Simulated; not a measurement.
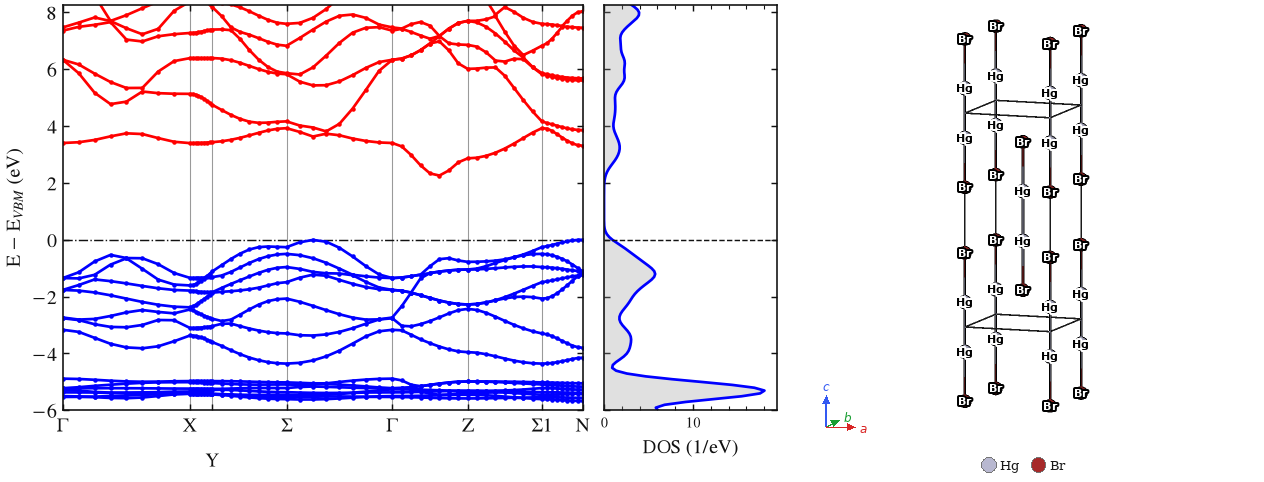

Band structure and density of states, beside the structure. Energies are counted from the top of the valence band. The path runs straight from each named point to the next. The DOS curve is built from the levels of the k mesh with Gaussians 0.55 eV wide, which also blur the band edges; ripples of that width can come from the mesh.

The material is HgBr, space group I4/mmm (No. 139), 4 atoms in the primitive cell; a = 4.660 Å, c = 11.120 Å (tetragonal axes).

r2SCAN, all-electron LAPW, no spin polarisation, no spin-orbit coupling, 8×8×8 k mesh, Fermi-Dirac smearing of 0.05 eV.

Is there a gap? Give its size, its kind and where the band edges lie.

Answer. The bands leave a gap. The gap along this path is 2.26 eV and indirect, from the valence-band top at N to the conduction-band bottom between Γ and Z; the smallest direct gap is 2.94 eV, between Γ and Z.

What are the direct gaps at Γ, Σ1 and X?

Answer. The direct gaps are 4.75 eV at Γ, 4.19 eV at Σ1 and 4.74 eV at X.

How much do the top valence band and the lowest conduction band disperse along the path?

Answer. The top valence band spans 1.3 eV and the lowest conduction band 1.7 eV.

Spin-orbit coupling is left out, which matters for Hg and Br. LDA, GGA and most meta-GGA functionals understate gaps. In reduced coordinates of the cell that was run, X is (0, 0, 0.5), Y is (−0.088, 0.088, 0.5), Σ is (−0.294, 0.294, 0.294), Z is (0.5, 0.5, −0.5), Σ1 is (0.294, 0.706, −0.294) and N is (0, 0.5, 0).

Run time: a run of the r2SCAN band structure behind this (4 atoms in its input) took 2 min of wall time on 2 threads of Arm Neoverse V1, with a peak memory of 1.1 GiB. Launch command: `dft run input.yaml --threads 2 --pin off --max-ram 8192MiB --backend cpu --events-out ev --progress --plain --runs-dir out`. The host was shared, and the program was a development build.
